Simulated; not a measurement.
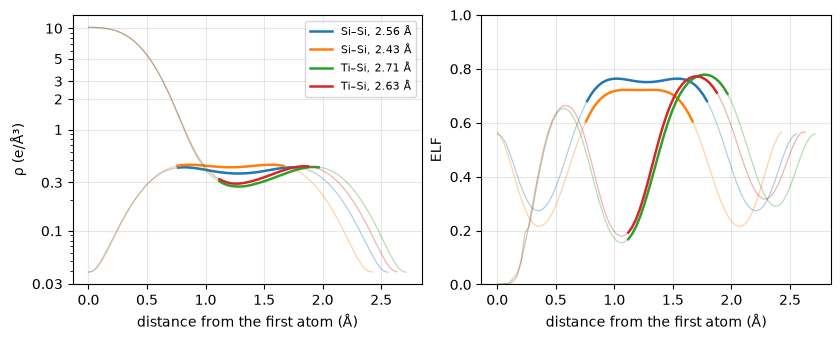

TiSi2. Valence charge density (pseudo) and electron localisation function along straight lines between neighbouring atoms. Thin, pale parts lie inside the atomic spheres.

Space group Cmcm; a cell that goes back to a database of computed crystals (as listed there, or changed since), not necessarily the ambient phase; computed pressure about −12 GPa in this cell.

Method: Kohn-Sham DFT of a periodic cell, LDA, built-in PAW.

In a PAW calculation such maps are meaningful between the atoms, not at the nuclei.

```yaml
crystal:
  lattice:
    - [3.59945, 0.00000, 0.00000]
    - [0.00000, 13.78370, 0.00000]
    - [0.00000, 0.00000, 3.63510]
  atoms:
    - { symbol: Ti, position: [0.00000, 0.89688, 0.25000] }
    - { symbol: Ti, position: [0.50000, 0.39688, 0.25000] }
    - { symbol: Ti, position: [0.00000, 0.10312, 0.75000] }
    - { symbol: Ti, position: [0.50000, 0.60312, 0.75000] }
    - { symbol: Si, position: [0.00000, 0.24969, 0.25000] }
    - { symbol: Si, position: [0.50000, 0.74969, 0.25000] }
    - { symbol: Si, position: [0.00000, 0.75031, 0.75000] }
    - { symbol: Si, position: [0.50000, 0.25031, 0.75000] }
    - { symbol: Si, position: [0.00000, 0.55825, 0.25000] }
    - { symbol: Si, position: [0.50000, 0.05825, 0.25000] }
    - { symbol: Si, position: [0.00000, 0.44175, 0.75000] }
    - { symbol: Si, position: [0.50000, 0.94175, 0.75000] }
```

Compare the contacts.

Answer. Si–Si (2.56 Å): ρ is about 0.37 e/Å³ halfway; the ELF peaks at about 0.75 between the atoms.
Si–Si (2.43 Å): the density is about 0.42 e/Å³ at the midpoint; the ELF peaks at about 0.70 between the atoms.
Ti–Si (2.71 Å): the density is about 0.28 e/Å³ at the midpoint; the ELF peaks at about 0.80 in the valence shell of Si, 0.9 Å from its nucleus, and is about 0.45 at the midpoint.
Ti–Si (2.63 Å): the density is about 0.3 e/Å³ at the midpoint; the ELF peaks at about 0.75 in the valence shell of Si, 0.9 Å from its nucleus, and is about 0.45 at the midpoint.

Timing: a run of the LDA single point behind this (6 atoms in its input) took 12 s of wall time on one thread of Intel Xeon at 2.3 GHz, with a peak memory of 0.5 GiB. Launch command: `dft run input.yaml --threads 1 --pin off --max-ram 3584MiB --backend cpu --events-out ev --progress --plain --runs-dir out`. The host was shared, so the time is rough. The program was a development build.
